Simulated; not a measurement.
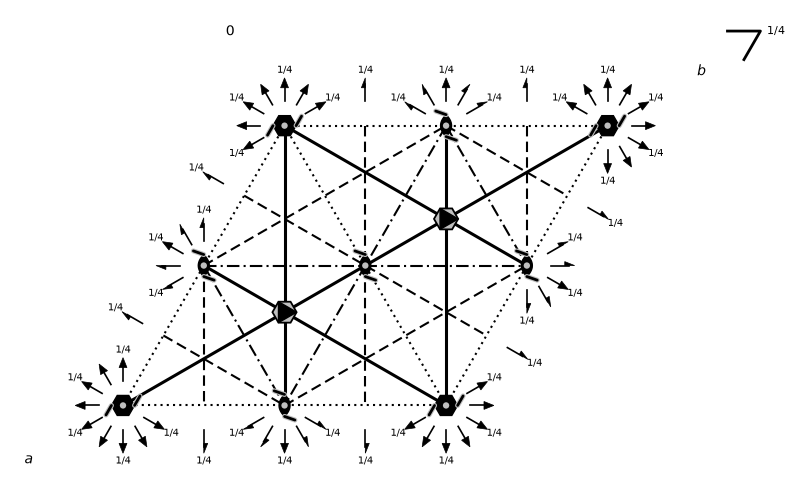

Symmetry elements of a space group, projected down c, computed from the operations of a computed or model structure of composition WN2.

Symbols follow the International Tables: origin at the upper left, the third axis towards the viewer; heavy, dashed, dotted, dash-dotted and dash-dot-dot lines are mirror, in-plane glide, out-of-plane glide, diagonal (n; with arrows d) and double (e) glide planes seen edge on; arrows at the rim are 2 (full head) and 2₁ (half head) axes in the plane; the corner sign is a plane parallel to the page; fractions are heights. Handed screw axes carry their printed symbol instead of tails.

Question: Which space group is it?

Answer: P6₃/mmc, No. 194; primitive hexagonal, point group 6/mmm, 24 general positions a cell.

Question: List the elements shown.

Answer: −6 axes along c at (1/3, 2/3), (2/3, 1/3); 6₃ axes along c at (0, 0); 2₁ axes along c at (0, 1/2), (1/2, 0), (1/2, 1/2); inversion centres at (0, 0), (0, 1/2), (1/2, 0), (1/2, 1/2); mirror planes holding c and [1 2 0] or [2 1 0] or [−1 1 0]; in-plane glide planes holding c and [1 2 0] or [2 1 0] or [−1 1 0]; c glide planes normal to a*, at x = 0; n glide planes normal to a*, at x = 1/2; c glide planes normal to b*, at y = 0; n glide planes normal to b*, at y = 1/2; c glide planes holding c and [1 1 0]; diagonal glide planes holding c and [1 1 0]; a mirror plane normal to c at height 1/4; 2 axes along [1 1 0] at height 0; 2 axes along [1 2 0] at height 1/4; 2 axes along [2 1 0] at height 1/4; 2 axes along [−1 1 0] at height 1/4; 2 axes along a at height 0; 2 axes along b at height 0; 2₁ axes along [1 1 0] at height 0; 2₁ axes along [1 2 0] at height 1/4; 2₁ axes along [2 1 0] at height 1/4; 2₁ axes along [−1 1 0] at height 1/4; 2₁ axes along a at height 0; 2₁ axes along b at height 0. Heights repeat every half period; positions are (a, b) fractions, modulo 1.

Timing: the PBE single point behind this (18 atoms in its input) took 3.5 s of wall time on 4 threads (processor not recorded). The command was `dft run input.yaml --threads 4 --pin off --max-ram 5120MiB --backend cpu --events-out ev --progress --plain --runs-dir out`. The program was a development build.
